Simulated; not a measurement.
# Run report: Si24C23O, single-point calculation (part 1 of 2)

The run: single-point calculation of Si24C23O (defect cell, 48 atoms in the cell). Method and program: DFT PBE, scalar-relativistic, plane waves, PAW, spin-polarised.

The structure derives from an entry of the Crystallography Open Database.

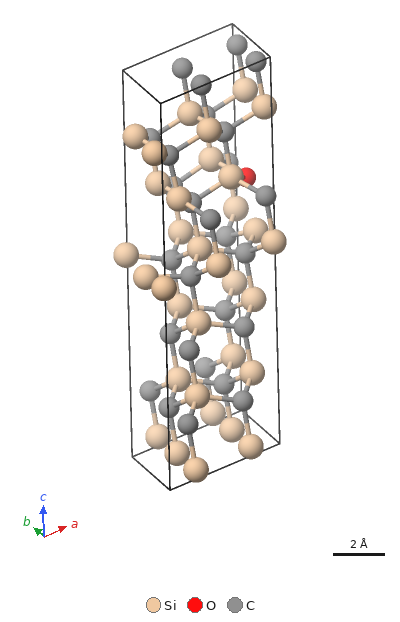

The input geometry (ball-and-stick view of the cell of the calculation, seen slightly off an axis). An atom can appear more than once, as a periodic image.

The input:
```yaml
crystal:
  lattice:
    - [-6.1556, 0.0, 0.0]
    - [-3.0778, -5.335, 0.0]
    - [-3.0778, 0.0, 15.1219]
  atoms:
    - { symbol: Si, position: [0.9890937521, 0.16462715, 0.8586841977] }
    - { symbol: Si, position: [0.4881860554, 0.1665440322, 0.8585854682] }
    - { symbol: Si, position: [0.9889223266, 0.6682060955, 0.8585100801] }
    - { symbol: Si, position: [0.4858640715, 0.6682106824, 0.8585142034] }
    - { symbol: Si, position: [0.9062513141, 0.8330499148, 0.3558382968] }
    - { symbol: Si, position: [0.4056954685, 0.8335046212, 0.3563558984] }
    - { symbol: Si, position: [0.9063484901, 0.3335121277, 0.3557497672] }
    - { symbol: Si, position: [0.4057321969, 0.3335534486, 0.3557192175] }
    - { symbol: Si, position: [0.9962481366, 0.5001507849, 0.5085839739], spin: 0.2 }
    - { symbol: Si, position: [0.4881195016, 0.5018215147, 0.5232299495] }
    - { symbol: Si, position: [0.9904792061, -0.0005686756, 0.5232550828] }
    - { symbol: Si, position: [0.4880936952, -0.0005876021, 0.5232822979] }
    - { symbol: Si, position: [0.7384793005, 0.4998609058, 0.0246393741] }
    - { symbol: Si, position: [0.238884373, 0.4995106138, 0.024152704] }
    - { symbol: Si, position: [0.7384708827, 1.0000944002, 0.0240106258] }
    - { symbol: Si, position: [0.2388697641, 1.0001050361, 0.0240048686] }
    - { symbol: Si, position: [0.727744517, 0.8507782938, 0.6950224528], spin: 0.2 }
    - { symbol: Si, position: [0.2371611622, 0.833238552, 0.6936798445] }
    - { symbol: Si, position: [0.727804671, 0.3251328653, 0.6950010859], spin: 0.2 }
    - { symbol: Si, position: [0.2534248799, 0.3250968845, 0.6950117369], spin: 0.2 }
    - { symbol: Si, position: [0.8222452025, 0.1662956591, 0.1905990038] }
    - { symbol: Si, position: [0.3221944057, 0.1663824623, 0.1906451015] }
    - { symbol: Si, position: [0.8221120006, 0.6664467778, 0.1907826557] }
    - { symbol: Si, position: [0.3220601941, 0.6664360162, 0.1907668682] }
    - { symbol: O, position: [0.9232815315, 0.4998610338, 0.6547715679], spin: 0.2 }
    - { symbol: C, position: [0.4247755831, 0.502588875, 0.6491198922] }
    - { symbol: C, position: [0.9284465049, 0.9990841716, 0.6491625101] }
    - { symbol: C, position: [0.424568468, 0.999081193, 0.6491819435] }
    - { symbol: C, position: [0.675995812, 0.4995697993, 0.1498527506] }
    - { symbol: C, position: [0.1760749761, 0.4996548105, 0.1495697495] }
    - { symbol: C, position: [0.6762024814, -0.0004139838, 0.1495069877] }
    - { symbol: C, position: [0.1761009896, -0.0003997974, 0.149502153] }
    - { symbol: C, position: [0.9258175096, 0.1671427007, 0.9826521299] }
    - { symbol: C, position: [0.4261634577, 0.166634756, 0.9824932521] }
    - { symbol: C, position: [0.9259217765, 0.6664563911, 0.982626744] }
    - { symbol: C, position: [0.4264376733, 0.6664539443, 0.9826318811] }
    - { symbol: C, position: [0.8411116593, 0.8356704473, 0.4833397026] }
    - { symbol: C, position: [0.3427073687, 0.8335118829, 0.4823800358] }
    - { symbol: C, position: [0.8411274963, 0.3323448314, 0.4832501872] }
    - { symbol: C, position: [0.3445698151, 0.3323270766, 0.4832379678] }
    - { symbol: C, position: [0.6767684818, 0.8315750653, 0.8164050676] }
    - { symbol: C, position: [0.1756325363, 0.8336598726, 0.8165766963] }
    - { symbol: C, position: [0.6766260893, 0.3347467413, 0.8164697519] }
    - { symbol: C, position: [0.1736660311, 0.334745961, 0.816478756] }
    - { symbol: C, position: [0.7592607536, 0.1664800561, 0.3163473156] }
    - { symbol: C, position: [0.2594692315, 0.1663654531, 0.3160595883] }
    - { symbol: C, position: [0.7589379711, 0.6669031534, 0.3161667139] }
    - { symbol: C, position: [0.2593452407, 0.6668971247, 0.3161517015] }
magnetization:
  spin_polarized: true
basis:
  ecutwfc: 420
  fft_grid_basis: typed
kpoints:
  mp_grid: { grid: [2, 2, 2] }
hamiltonian:
  xc: pbe
  pseudopotentials: { kind: paw }
scf:
  occupations: { method: gaussian, width: 0.05 }
output:
  forces: true
  stress: false
  eigenvalues: true
  bader: true
  write_density: true
  volumetric_format: npy
  populations: true
```

Launched with:
```bash
dft run input.yaml --threads 4 --pin off --max-ram 10240MiB --backend cpu --events-out ev --progress --plain --runs-dir out
```

Log:
```
Engine: dft, aarch64-unknown-linux-gnu
Pseudopotentials: kind: paw
Pseudopotential: Si, paw, valence charge 4, recommended cutoff 420 eV (normal), Si.paw
Pseudopotential: O, paw, valence charge 6, recommended cutoff 420 eV (normal), O.paw
Pseudopotential: C, paw, valence charge 4, recommended cutoff 420 eV (normal), C.paw
Functional definition: PBE
  parameter kappa = 0.804
  parameter beta = 0.06672455060314922
  exchange = pbe_x(kappa = kappa, mu = beta*pi^2/3)
  correlation = pbe_c(beta = beta)
Crystal: 48 atoms, lattice volume = 496.605 Å³
Basis set: ecut = 420 eV, 9737 PW (Γ), exchange–correlation on 90×90×216 points (8 copies of the dense FFT grid, shifted against one another)
Bands: 146, of which v1, the nominal top of the filled ones, is band 97 counted from 1 (96 counted from 0)
Symmetry: 1 space group operations
Space group: P1 (ITA 1), of the structure as read, at distance tolerance 7.9e-5 Å
Magnetic group: BNS 1.1 (UNI 1), of the structure as read, at distance tolerance 7.9e-5 Å
k-points: 8
Non-local potential: Si, projectors of the file, l = 0: 2, l = 1: 2, l = 2: 2
Non-local potential: O, projectors of the file, l = 0: 2, l = 1: 2, l = 2: 1
Non-local potential: C, projectors of the file, l = 0: 2, l = 1: 2, l = 2: 1
PAW form: soft (Blöchl's): semilocal exchange-correlation on the pseudo side does not see the compensation charge
PAW one-centre angular grid: Si, 110 points (default); XC on 64 Gauss nodes
PAW one-centre angular grid: O, 110 points (default); XC on 64 Gauss nodes
PAW one-centre angular grid: C, 110 points (default); XC on 64 Gauss nodes
Initial density: superposition of atomic densities (chi_scale 0.1, normalization cell, long waves 40 % of neutral atoms (reshape's long-wave potential 1.40 eV rms, cloud 1.77 Å wide))
Starting moments: Σ|m| = 1 μB on 5 of 48 sites
Initial wavefunctions: pseudopotential atomic-orbital guess
Functional: x = pbe(κ = 0.804, μ = 0.2195149727645171), c = pbe(β = 0.06672455060314922)
SCF iter   1: F=—  HF=-21656.795074 eV  |F-HF|=—  |Δ(HF+E_count)|=         —  Δρ=8.06e-2 (↑8.06e-2 ↓7.92e-2)  dr2=1.90e2  dr2_m=4.50e-2  M=0.063 μB ∫|m|=0.179 μB  β_m=0.30  ethr=3.10e-3  ⟨swp⟩=6.0  Hψ=10511  notcnv=0  defer=390
preconditioner: auto → Kerker (q_TF=auto, 2.333 Å⁻¹)  [metal: Δε(μ)=0.027 eV  Ē_g=12.859 eV  σ=0.050 eV  W_gap=0.30  n_scr=102 (ndim 8)  ℏωp=23.2 eV  f_vac=0.000  D(μ)=9.03/eV (n_scr^D=46)]
spin=Collinear: Kerker preconditioning applied to the charge; magnetization (m = ρ↑ − ρ↓) channel mixes plain (no charge-response kernel on spin).
SCF iter   2: F=—  HF=-21626.467762 eV  |F-HF|=—  |Δ(HF+E_count)|=    3.03e1  Δρ=4.84e-2 (↑4.84e-2 ↓4.78e-2)  dr2=8.43e1  dr2_m=2.44e-2  M=0.030 μB ∫|m|=0.131 μB  β_m=0.30  ethr=3.10e-3  ⟨swp⟩=3.0  Hψ=4445  notcnv=0  defer=704
preconditioner: auto → Resta (q_TF=auto, 2.333 Å⁻¹)  ε∞=4.4  [insulator: Δε(μ)=0.066 eV  Ē_g=12.561 eV  σ=0.050 eV  W_gap=0.65  n_scr=102 (ndim 8)  ℏωp=23.2 eV  f_vac=0.000  D(μ)=4.87/eV (n_scr^D=20)  ε∞_Penn≈4.4]
spin=Collinear: Resta preconditioning applied to the charge; magnetization (m = ρ↑ − ρ↓) channel mixes plain (no charge-response kernel on spin).
SCF iter   3: F=—  HF=-21606.278739 eV  |F-HF|=—  |Δ(HF+E_count)|=    2.02e1  Δρ=1.66e-2 (↑1.63e-2 ↓1.66e-2)  dr2=8.63e0  dr2_m=1.30e-2  M=0.004 μB ∫|m|=0.109 μB  β_m=0.30  ethr=3.10e-3  ⟨swp⟩=4.3  Hψ=4527  notcnv=0  defer=668
SCF iter   4: F=—  HF=-21605.184212 eV  |F-HF|=—  |Δ(HF+E_count)|=    1.09e0  Δρ=1.12e-2 (↑1.10e-2 ↓1.12e-2)  dr2=4.09e0  dr2_m=7.09e-3  M=0.003 μB ∫|m|=0.087 μB  β_m=0.30  ethr=3.10e-3  ⟨swp⟩=3.4  Hψ=2906  notcnv=0  defer=670
SCF iter   5: F=—  HF=-21604.848018 eV  |F-HF|=—  |Δ(HF+E_count)|=   3.36e-1  Δρ=7.31e-3 (↑7.10e-3 ↓7.31e-3)  dr2=1.32e0  dr2_m=3.83e-3  M=0.016 μB ∫|m|=0.072 μB  β_m=0.30  ethr=2.11e-3  ⟨swp⟩=4.6  Hψ=2253  notcnv=0  defer=670
SCF iter   6: F=—  HF=-21604.717989 eV  |F-HF|=—  |Δ(HF+E_count)|=   1.30e-1  Δρ=2.22e-3 (↑2.16e-3 ↓2.22e-3)  dr2=1.53e-1  dr2_m=2.13e-3  M=0.042 μB ∫|m|=0.074 μB  β_m=0.30  ethr=6.79e-4  ⟨swp⟩=4.1  Hψ=4155  notcnv=0  defer=670
SCF iter   7: F=—  HF=-21604.717054 eV  |F-HF|=—  |Δ(HF+E_count)|=   9.35e-4  Δρ=1.24e-3 (↑1.08e-3 ↓1.24e-3)  dr2=3.09e-2  dr2_m=1.19e-3  M=0.036 μB ∫|m|=0.062 μB  β_m=0.30  ethr=7.89e-5  ⟨swp⟩=3.4  Hψ=2845  notcnv=0  defer=670
Mixer restart at iter 7: flushing history
spin-set hold released at iteration 7 (site moments contracting): the magnetisation degrees of freedom join the quasi-Newton model from the next iteration; the mixer history was flushed
SCF iter   8: F=—  HF=-21604.719187 eV  |F-HF|=—  |Δ(HF+E_count)|=   2.13e-3  Δρ=9.14e-4 (↑8.30e-4 ↓9.14e-4)  dr2=3.80e-2  dr2_m=6.68e-4  M=0.040 μB ∫|m|=0.059 μB  β_m=0.35  ethr=1.59e-5  ⟨swp⟩=1.2  Hψ=1680  notcnv=0  defer=670
SCF iter   9: F=—  HF=-21604.722359 eV  |F-HF|=—  |Δ(HF+E_count)|=   3.17e-3  Δρ=7.68e-4 (↑7.08e-4 ↓7.68e-4)  dr2=7.87e-2  dr2_m=3.48e-4  M=0.031 μB ∫|m|=0.048 μB  β_m=0.16  ethr=1.59e-5  ⟨swp⟩=2.1  Hψ=1973  notcnv=0  defer=670
SCF iter  10: F=—  HF=-21604.721667 eV  |F-HF|=—  |Δ(HF+E_count)|=   6.92e-4  Δρ=3.67e-4 (↑3.48e-4 ↓3.67e-4)  dr2=1.97e-3  dr2_m=1.07e-4  M=0.037 μB ∫|m|=0.047 μB  β_m=0.44  ethr=1.59e-5  ⟨swp⟩=1.2  Hψ=1678  notcnv=0  defer=670
SCF iter  11: F=—  HF=-21604.723147 eV  |F-HF|=—  |Δ(HF+E_count)|=   1.48e-3  Δρ=1.06e-4 (↑8.56e-5 ↓1.06e-4)  dr2=3.71e-3  dr2_m=2.33e-6  M=0.043 μB ∫|m|=0.047 μB  β_m=0.44  ethr=1.02e-6  ⟨swp⟩=2.0  Hψ=3236  notcnv=0  defer=670
SCF iter  12: F=—  HF=-21604.723066 eV  |F-HF|=—  |Δ(HF+E_count)|=   8.15e-5  Δρ=3.15e-5 (↑3.15e-5 ↓3.01e-5)  dr2=1.50e-5  dr2_m=1.74e-6  M=0.044 μB ∫|m|=0.048 μB  β_m=0.66  ethr=1.02e-6  ⟨swp⟩=1.1  Hψ=1733  notcnv=0  defer=670
SCF iter  13: F=—  HF=-21604.723332 eV  |F-HF|=—  |Δ(HF+E_count)|=   2.66e-4  Δρ=2.37e-5 (↑2.14e-5 ↓2.37e-5)  dr2=1.89e-6  dr2_m=2.07e-6  M=0.048 μB ∫|m|=0.056 μB  β_m=0.83  ethr=7.72e-9  ⟨swp⟩=2.0  Hψ=3807  notcnv=0  defer=670
SCF iter  14: F=—  HF=-21604.723355 eV  |F-HF|=—  |Δ(HF+E_count)|=   2.30e-5  Δρ=2.90e-5 (↑2.69e-5 ↓2.90e-5)  dr2=9.79e-7  dr2_m=3.45e-6  M=0.051 μB ∫|m|=0.072 μB  β_m=0.83  ethr=9.73e-10  ⟨swp⟩=3.0  Hψ=3256  notcnv=0  defer=670
SCF iter  15: F=—  HF=-21604.723378 eV  |F-HF|=—  |Δ(HF+E_count)|=   2.27e-5  Δρ=3.34e-5 (↑3.25e-5 ↓3.34e-5)  dr2=2.67e-7  dr2_m=4.92e-6  M=0.053 μB ∫|m|=0.087 μB  β_m=0.91  ethr=5.05e-10  ⟨swp⟩=3.0  Hψ=3611  notcnv=0  defer=670
SCF iter  16: F=-21604.723451 eV  HF=-21604.723424 eV  |F-HF|=2.67e-5  |Δ(HF+E_count)|=   4.63e-5  Δρ=4.73e-5 (↑4.62e-5 ↓4.73e-5)  dr2=7.38e-6  dr2_m=7.81e-6  M=0.054 μB ∫|m|=0.110 μB  β_m=0.70  ethr=5.15e-11  ⟨swp⟩=20.5  Hψ=19190  notcnv=0  recentre
SCF iter  17: F=-21604.723456 eV  HF=-21604.723422 eV  |F-HF|=3.33e-5  |Δ(HF+E_count)|=   1.50e-6  Δρ=4.20e-5 (↑4.10e-5 ↓4.20e-5)  dr2=1.77e-7  dr2_m=7.83e-6  M=0.054 μB ∫|m|=0.110 μB  β_m=0.85  ethr=1.38e-10  ⟨swp⟩=3.3  Hψ=4415  notcnv=0
SCF iter  18: F=-21604.723573 eV  HF=-21604.723517 eV  |F-HF|=5.58e-5  |Δ(HF+E_count)|=   9.47e-5  Δρ=5.75e-5 (↑5.26e-5 ↓5.75e-5)  dr2=3.44e-6  dr2_m=1.38e-5  M=0.055 μB ∫|m|=0.149 μB  β_m=0.78  ethr=5.15e-11  ⟨swp⟩=8.1  Hψ=11210  notcnv=0
SCF iter  19: F=-21604.723885 eV  HF=-21604.723779 eV  |F-HF|=1.07e-4  |Δ(HF+E_count)|=   2.61e-4  Δρ=8.48e-5 (↑7.34e-5 ↓8.48e-5)  dr2=1.67e-5  dr2_m=2.84e-5  M=0.055 μB ∫|m|=0.223 μB  β_m=0.89  ethr=9.14e-11  ⟨swp⟩=4.0  Hψ=5687  notcnv=0
SCF iter  20: F=-21604.724339 eV  HF=-21604.724531 eV  |F-HF|=1.92e-4  |Δ(HF+E_count)|=   7.53e-4  Δρ=1.46e-4 (↑8.67e-5 ↓1.46e-4)  dr2=4.76e-4  dr2_m=6.01e-5  M=0.048 μB ∫|m|=0.365 μB  β_m=0.95  ethr=9.14e-11  ⟨swp⟩=4.9  Hψ=6618  notcnv=0
SCF iter  21: F=-21604.724555 eV  HF=-21604.725073 eV  |F-HF|=5.18e-4  |Δ(HF+E_count)|=   5.42e-4  Δρ=1.72e-4 (↑8.93e-5 ↓1.72e-4)  dr2=8.87e-4  dr2_m=7.23e-5  M=0.048 μB ∫|m|=0.448 μB  β_m=0.97  ethr=9.14e-11  ⟨swp⟩=4.2  Hψ=6160  notcnv=0
SCF iter  22: F=-21604.718919 eV  HF=-21604.725926 eV  |F-HF|=7.01e-3  |Δ(HF+E_count)|=   8.53e-4  Δρ=2.65e-4 (↑8.52e-5 ↓2.65e-4)  dr2=7.76e-3  dr2_m=9.69e-5  M=0.032 μB ∫|m|=0.537 μB  β_m=0.78  ethr=9.14e-11  ⟨swp⟩=4.0  Hψ=6320  notcnv=0  recentre
SCF iter  23: F=-21604.724774 eV  HF=-21604.726198 eV  |F-HF|=1.42e-3  |Δ(HF+E_count)|=   2.72e-4  Δρ=1.78e-4 (↑8.31e-5 ↓1.78e-4)  dr2=1.79e-3  dr2_m=6.23e-5  M=0.013 μB ∫|m|=0.596 μB  β_m=0.91  ethr=9.14e-11  ⟨swp⟩=4.2  Hψ=6501  notcnv=0  defer=1
SCF iter  24: F=-21604.719065 eV  HF=-21604.725948 eV  |F-HF|=6.88e-3  |Δ(HF+E_count)|=   2.50e-4  Δρ=2.69e-4 (↑2.69e-4 ↓1.84e-4)  dr2=7.81e-3  dr2_m=1.48e-4  M=-0.003 μB ∫|m|=0.808 μB  β_m=0.99  ethr=9.14e-11  ⟨swp⟩=5.9  Hψ=7582  notcnv=0  defer=1  recentre
SCF iter  25: F=-21604.726426 eV  HF=-21604.726300 eV  |F-HF|=1.27e-4  |Δ(HF+E_count)|=   3.52e-4  Δρ=8.58e-5 (↑8.58e-5 ↓8.38e-5)  dr2=7.10e-6  dr2_m=3.17e-5  M=0.006 μB ∫|m|=0.600 μB  β_m=0.80  ethr=9.14e-11  ⟨swp⟩=5.4  Hψ=7788  notcnv=0  defer=3
SCF iter  26: F=-21604.726399 eV  HF=-21604.726662 eV  |F-HF|=2.63e-4  |Δ(HF+E_count)|=   3.63e-4  Δρ=4.48e-5 (↑4.48e-5 ↓2.99e-5)  dr2=2.88e-4  dr2_m=2.79e-6  M=-0.005 μB ∫|m|=0.709 μB  β_m=0.99  ethr=9.14e-11  ⟨swp⟩=5.0  Hψ=6990  notcnv=0  defer=43  recentre
SCF iter  27: F=-21604.726672 eV  HF=-21604.726681 eV  |F-HF|=9.29e-6  |Δ(HF+E_count)|=   1.88e-5  Δρ=9.33e-6 (↑6.91e-6 ↓9.33e-6)  dr2=1.02e-5  dr2_m=1.36e-7  M=-0.005 μB ∫|m|=0.681 μB  β_m=0.92  ethr=9.14e-11  ⟨swp⟩=4.0  Hψ=5612  notcnv=0  defer=43
SCF iter  28: F=-21604.726681 eV  HF=-21604.726682 eV  |F-HF|=5.24e-7  |Δ(HF+E_count)|=   2.16e-7  Δρ=4.64e-6 (↑3.63e-6 ↓4.64e-6)  dr2=7.04e-7  dr2_m=3.17e-8  M=-0.005 μB ∫|m|=0.683 μB  β_m=0.82  ethr=9.14e-11  ⟨swp⟩=3.0  Hψ=3692  notcnv=0  defer=57
SCF iter  29: F=-21604.726682 eV  HF=-21604.726682 eV  |F-HF|=1.01e-7  |Δ(HF+E_count)|=   9.14e-8  Δρ=2.33e-6 (↑1.58e-6 ↓2.33e-6)  dr2=1.42e-7  dr2_m=7.16e-9  M=-0.006 μB ∫|m|=0.683 μB  β_m=0.79  ethr=9.14e-11  ⟨swp⟩=2.2  Hψ=3231  notcnv=0  defer=57
SCF iter  30: F=-21604.726682 eV  HF=-21604.726682 eV  |F-HF|=1.25e-8  |Δ(HF+E_count)|=   2.35e-8  Δρ=1.04e-6 (↑8.16e-7 ↓1.04e-6)  dr2=2.11e-8  dr2_m=1.34e-9  M=-0.006 μB ∫|m|=0.683 μB  β_m=0.77  ethr=5.15e-11  ⟨swp⟩=10.6  Hψ=9913  notcnv=0
SCF iter  31: F=-21604.726682 eV  HF=-21604.726682 eV  |F-HF|=6.45e-9  |Δ(HF+E_count)|=   6.08e-9  Δρ=5.27e-7 (↑4.41e-7 ↓5.27e-7)  dr2=7.98e-9  dr2_m=2.52e-10  M=-0.006 μB ∫|m|=0.683 μB  β_m=0.68  ethr=1.09e-11  ⟨swp⟩=3.2  Hψ=5492  notcnv=0
SCF iter  32: F=-21604.726682 eV  HF=-21604.726682 eV  |F-HF|=4.77e-10  |Δ(HF+E_count)|=  1.35e-10  Δρ=1.80e-7 (↑1.33e-7 ↓1.80e-7)  dr2=8.62e-10  dr2_m=7.76e-11  M=-0.006 μB ∫|m|=0.683 μB  ethr=4.12e-12  ⟨swp⟩=2.2  Hψ=3981  notcnv=0
SCF 1 converged in 32 iterations: F = -21604.726682 eV  dr2 = 8.62e-10
  greatest PAW one-centre occupation: 0.868 electrons in one spin orbital (limit 2), on the O atom at site 24 (counted from 0), in its partial waves of l = 0
```

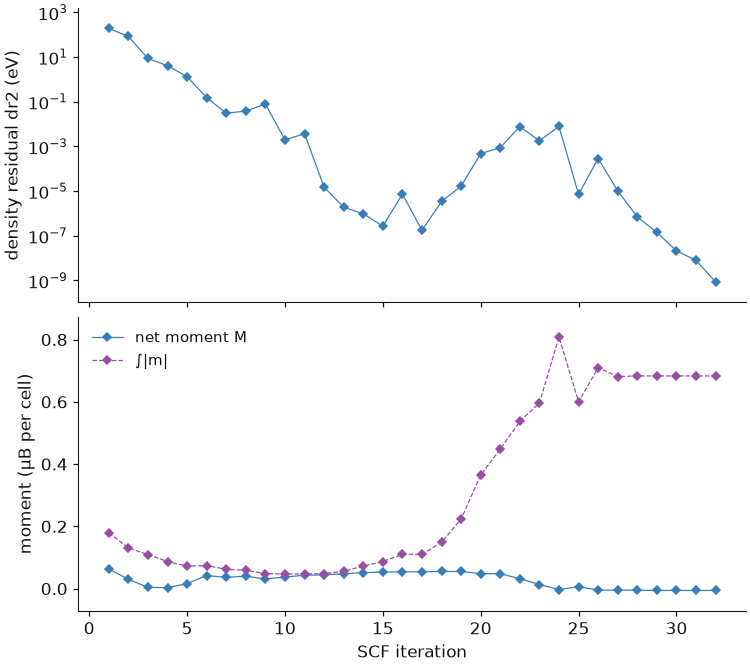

Convergence of the self-consistent field: density residual dr2 and magnetic moment against the SCF iteration. The residual falls unevenly and jumps up by a factor of two or more 8 times on the way down. The net moment stays at 0.0 μB per cell.

```
at 9 of the mixer's solves, the last at iteration 23, it left a direction of its history that read negative out of its fit and stepped the other way along it
WARN: the starting moments were not kept: 1 of 5 ended reversed and 3 kept their direction, counting a site from 0.1 of the cell's largest site moment. The largest reversed, site 8 (counted from 0, in the order of the report's site_moments_mub), started with +0.2 μB and closes at -2.5e-3 μB in its sphere. The net magnetisation is 5.5e-3 μB in size, at most 0.1 of the 1 μB that the starting moments add up to as vectors. The SCF closed on another magnetic arrangement than the starting moments describe; that does not show which of the two is lower. To try another start: change the starting moments (crystal.atoms[].spin, magnetization.per_species, magnetization.initial_magnetization, or on a non-collinear deck that types none of these the spinor_matrix: blocks that start its atoms; where the total moment is fixed, keep their sum and leave initial_magnetization as it is; typed ones take the place of any that the run laid by itself, positive ones on a crystal's lanthanoids without a Hubbard term where scf.initial_density.shell_occupations: [] is typed); see also scf.mixing.spin_hold.
SCF converged after 32 iterations
Magnetization: -0.0055 μB (96.9972 up, 97.0028 down)
Absolute magnetization: 0.6863 μB (∫|ρ↑−ρ↓|, with the PAW one-centre terms)
Spin contamination: 0.2128 ħ² per cell (⟨S²⟩ above its minimum at these occupations)
```

Timing: the run behind this (48 atoms in its input) took 7 min (wall time) on 4 threads of Arm Neoverse N1, with a peak memory of 2.4 GiB. The host was shared, and the program was a development build.
